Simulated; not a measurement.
## Two runs on ZrO

System: ZrO (2 atoms in the cell).
Method of run A: DFT PBE, scalar-relativistic, plane waves, PAW, no spin polarisation.

The structure derives from an entry of the Crystallography Open Database. Text and figures count atoms from 1; the logs count them from 0 in places.

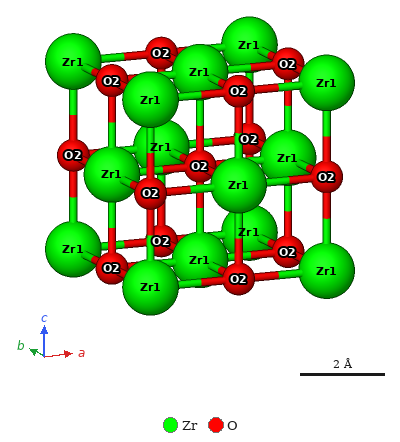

Figure 1. The structure as given in the input (ball-and-stick view of the cell 4 times as large as that of the calculation, set on its symmetry axes, seen slightly off an axis; atoms are numbered from 1 in the order of the input). Near neighbours in the crystal (not all of them lie inside the picture): Zr has 6 O at 2.29 Å; O has 6 Zr at 2.29 Å.

### The input, run A
```yaml
crystal:
  lattice:
    - [0.0, 2.2907346, 2.2907346]
    - [2.2907346, 0.0, 2.2907346]
    - [2.2907346, 2.2907346, 0.0]
  atoms:
    - { symbol: Zr, position: [0.0, 0.0, 0.0] }
    - { symbol: O, position: [0.5, 0.5, 0.5] }
basis:
  ecutwfc: 420
kpoints:
  mp_grid: { grid: [16, 16, 16] }
hamiltonian:
  xc: pbe
scf:
  occupations: { method: gaussian, width: 0.1 }
output:
  forces: true
  stress: true
  eigenvalues: true
```

Hardware: 1 thread of an Arm (aarch64) CPU, shared host.

### Output, shortened to warnings, some set-up lines, iterations and results (run A)
```
Basis set: ecut = 420 eV, 459 PW (Γ), exchange–correlation on 48×48×48 points (8 copies of the dense FFT grid, shifted against one another)
Symmetry: 48 space group operations
k-points: 145 of 4096
Initial density: superposition of atomic densities (neutral atoms: chi_scale 0, normalization atom), corrected by the library's trained network
[...]
SCF iter   1: F=—  HF=-4753.321580 eV  |F-HF|=—  |Δ(HF+E_count)|=         —  Δρ=5.38e-3  dr2=6.72e-3  ethr=1.77e-3  ⟨swp⟩=5.0  Hψ=9107  notcnv=0
SCF iter   2: F=—  HF=-4753.320638 eV  |F-HF|=—  |Δ(HF+E_count)|=   9.42e-4  Δρ=3.22e-3  dr2=2.78e-3  ethr=3.73e-5  ⟨swp⟩=1.0  Hψ=3060  notcnv=0
SCF iter   3: F=—  HF=-4753.320145 eV  |F-HF|=—  |Δ(HF+E_count)|=   4.93e-4  Δρ=5.85e-4  dr2=6.15e-5  ethr=1.55e-5  ⟨swp⟩=2.1  Hψ=2339  notcnv=0
SCF iter   4: F=—  HF=-4753.320117 eV  |F-HF|=—  |Δ(HF+E_count)|=   2.84e-5  Δρ=1.25e-4  dr2=1.59e-6  ethr=3.41e-7  ⟨swp⟩=2.0  Hψ=3130  notcnv=0
SCF iter   5: F=—  HF=-4753.320117 eV  |F-HF|=—  |Δ(HF+E_count)|=   7.07e-7  Δρ=3.05e-5  dr2=1.32e-7  ethr=8.83e-9  ⟨swp⟩=2.4  Hψ=3203  notcnv=0
SCF iter   6: F=-4753.320117 eV  HF=-4753.320117 eV  |F-HF|=2.79e-9  |Δ(HF+E_count)|=   1.75e-8  Δρ=5.28e-6  dr2=4.31e-9  ethr=5.56e-10  ⟨swp⟩=4.2  Hψ=5728  notcnv=0
SCF 1 converged in 6 iterations: F = -4753.320117 eV  dr2 = 4.31e-9
SCF converged after 6 iterations
Free energy (F): -4753.320117 eV
Harris-Foulkes:  -4753.320117 eV  (|F-HF|=2.79e-9)
Internal energy: -4753.315797 eV  (E = F + TS)
E sigma→0 (E₀):  -4753.317957 eV
Entropy (-TS):   -0.004320 eV (-2.160 meV/atom)
Fermi energy:    18.466541 eV
--- Per-component energies (eV) ---
  E_band       = -27.118902
  E_kinetic    = 513.797191
  E_local      = -738.636073  (includes V_loc(G=0)·N_el)
  E_nonlocal   = 127.660605
  E_hartree    = 236.949894
  E_xc         = -237.500729
  E_vxc        = -288.028825  (∫ρ·V_xc dr)
  E_paw        = -3112.057651  (= ΣΔE_a)
  E_vpaw       = -115.812321  (= ΣTr[D̂ρ^β])
  E_aug_tail   = 0.002503  (compensation charges beyond the density's cutoff)
  E_ewald      = -1543.531537
  E_smearing   = -0.004320  (= −TS)
  E_closure    = -0.000000  (closes the sum)
  Σ components = -4753.320117   (vs F -4753.320117, Δ=0.00e0)
--- Forces (eV/Å), atoms counted from 1 ---
  atom   1  Zr    -0.00000000    -0.00000000     0.00000000
  atom   2  O      0.00000000     0.00000000    -0.00000000
  max |Σ_I F_I| component: 3.01e-29 eV/Å
--- Stress (GPa, compression-positive) ---
        1.964063       0.000000       0.000000
        0.000000       1.964063       0.000000
        0.000000      -0.000000       1.964063
  P = ⅓ Tr σ = 1.9641 GPa (19.641 kbar)
```

For run B the input was changed thus:
```diff
-    - [0.0, 2.2907346, 2.2907346]
-    - [2.2907346, 0.0, 2.2907346]
-    - [2.2907346, 2.2907346, 0.0]
+    - [0.0, 2.3243682, 2.3243682]
+    - [2.3243682, 0.0, 2.3243682]
+    - [2.3243682, 2.3243682, 0.0]
-  xc: pbe
+  xc: pbesol
```

What does this change do to the results?

The total energies belong to different methods, so their difference says nothing on which is more stable or more accurate. The pressure goes from 1.96 to −13.57 GPa. The volume per atom goes from 12.02 to 12.56 Å³. The functional changes from PBE to PBEsol. The number of SCF iterations is the same. The plane waves at Γ go from 459 to 531.

### Output, shortened to warnings, some set-up lines, iterations and results (run B)
```
Basis set: ecut = 420 eV, 531 PW (Γ), exchange–correlation on 48×48×48 points (8 copies of the dense FFT grid, shifted against one another)
Symmetry: 48 space group operations
k-points: 145 of 4096
Initial density: superposition of atomic densities (neutral atoms: chi_scale 0, normalization atom), corrected by the library's trained network
[...]
SCF iter   1: F=—  HF=-4691.745305 eV  |F-HF|=—  |Δ(HF+E_count)|=         —  Δρ=1.94e-2  dr2=8.90e-2  ethr=1.77e-3  ⟨swp⟩=5.0  Hψ=9119  notcnv=0
SCF iter   2: F=—  HF=-4691.730108 eV  |F-HF|=—  |Δ(HF+E_count)|=   1.52e-2  Δρ=9.61e-3  dr2=2.62e-2  ethr=4.94e-4  ⟨swp⟩=1.1  Hψ=3063  notcnv=0  defer=2
SCF iter   3: F=—  HF=-4691.723979 eV  |F-HF|=—  |Δ(HF+E_count)|=   6.13e-3  Δρ=9.29e-4  dr2=1.83e-4  ethr=1.46e-4  ⟨swp⟩=2.0  Hψ=2338  notcnv=0  defer=2
SCF iter   4: F=—  HF=-4691.723941 eV  |F-HF|=—  |Δ(HF+E_count)|=   3.81e-5  Δρ=1.65e-4  dr2=5.50e-6  ethr=1.02e-6  ⟨swp⟩=2.4  Hψ=3130  notcnv=0  defer=2
SCF iter   5: F=—  HF=-4691.723937 eV  |F-HF|=—  |Δ(HF+E_count)|=   4.00e-6  Δρ=2.80e-5  dr2=1.05e-7  ethr=3.06e-8  ⟨swp⟩=2.0  Hψ=3150  notcnv=0  defer=2
SCF iter   6: F=-4691.723937 eV  HF=-4691.723937 eV  |F-HF|=8.64e-11  |Δ(HF+E_count)|=   1.33e-8  Δρ=1.42e-6  dr2=2.95e-10  ethr=5.56e-10  ⟨swp⟩=4.9  Hψ=7093  notcnv=0
SCF 1 converged in 6 iterations: F = -4691.723937 eV  dr2 = 2.95e-10
SCF converged after 6 iterations
Free energy (F): -4691.723937 eV
Harris-Foulkes:  -4691.723937 eV  (|F-HF|=8.64e-11)
Internal energy: -4691.719425 eV  (E = F + TS)
E sigma→0 (E₀):  -4691.721681 eV
Entropy (-TS):   -0.004512 eV (-2.256 meV/atom)
Fermi energy:    17.434392 eV
--- Per-component energies (eV) ---
  E_band       = -43.024149
  E_kinetic    = 509.898826
  E_local      = -766.824649  (includes V_loc(G=0)·N_el)
  E_nonlocal   = 129.416432
  E_hartree    = 243.279174
  E_xc         = -234.418922
  E_vxc        = -285.428785  (∫ρ·V_xc dr)
  E_paw        = -3052.077129  (= ΣΔE_a)
  E_vpaw       = -116.646821  (= ΣTr[D̂ρ^β])
  E_aug_tail   = 0.002476  (compensation charges beyond the density's cutoff)
  E_ewald      = -1521.196641
  E_core_change = 0.201008  (= ΣΔE_core)
  E_smearing   = -0.004512  (= −TS)
  E_closure    = 0.000000  (closes the sum)
  Σ components = -4691.723937   (vs F -4691.723937, Δ=0.00e0)
--- Forces (eV/Å), atoms counted from 1 ---
  atom   1  Zr    -0.00000000     0.00000000    -0.00000000
  atom   2  O      0.00000000     0.00000000    -0.00000000
  max |Σ_I F_I| component: 1.18e-29 eV/Å
--- Stress (GPa, compression-positive) ---
      -13.567366      -0.000000      -0.000000
        0.000000     -13.567366       0.000000
        0.000000       0.000000     -13.567366
  P = ⅓ Tr σ = -13.5674 GPa (-135.674 kbar)
```

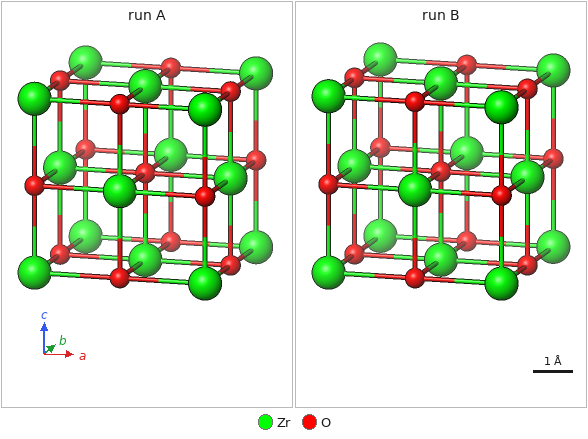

Figure 2. The two input geometries at one scale (ball-and-stick view of the cell 4 times as large as that of the calculation, set on its symmetry axes, seen slightly off an axis). No atom moves by more than 0.005 Å relative to the cell. The drawn cell changes as follows: a = b = c 4.581 → 4.649 Å (+1.5 %); the volume changes by +4.5 %. Among the contacts that change: O–Zr 2.291 → 2.324 Å.

### The two runs side by side

| quantity | run A | run B |
| --- | --- | --- |
| outcome | converged | converged |
| free energy per atom (eV) | −2376.6601 | −2345.8620 |
| energy per atom, smearing taken to zero (eV) | −2376.6590 | −2345.8608 |
| gap on the mesh (eV) | 0.00 | 0.00 |
| pressure (GPa) | 1.96 | −13.57 |
| volume per atom (Å³) | 12.02 | 12.56 |
| largest force (eV/Å) | 0.000 | 0.000 |
| SCF iterations | 6 | 6 |
| irreducible k-points | 145 | 145 |
| plane waves at Γ | 459 | 531 |
| wall time (shared host) | 2.3 s | 2.6 s |

For run B: The cell is under a tension of 13.6 GPa at this level, so it is not at its volume of zero pressure.
